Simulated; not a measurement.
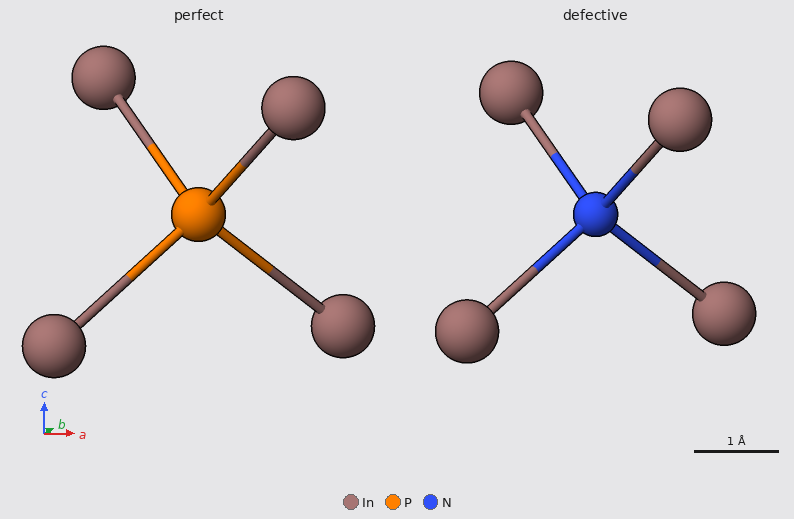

Left: perfect InP. Right: the same region with one point defect, after relaxing the atoms in a supercell of 54 sites. A ball-and-stick model of the atoms within 3.8 Å of one point, seen slightly off an axis.

These are results of DFT, PBE, plane-wave PAW, default files, scalar-relativistic, frozen cores, not measurements. (plane-wave cutoff 420 eV; k-point mesh 3 × 3 × 3; occupations fermi dirac; smearing width 0.01 eV; no spin polarisation) The axes drawn are those of the host's conventional cell.

### Which defect is it?

A phosphorus atom is replaced by nitrogen.

The charge state of the cell is 0.

### How does the lattice respond?

In the host the P atom has 4 In at 2.54 Å; the N atom ends with 4 In at 2.26 Å. Of the host's atoms, an indium atom moves furthest from its site, by 0.28 Å. Relaxing the atoms from the host's sites lowers the energy by 1.20 eV.

Timing: the run behind this (54 atoms in its input) took 6.6 min of wall time on 4 threads of Arm Neoverse V1, with a peak memory of 6.4 GiB. The machine was shared with other jobs. The program was a development build.
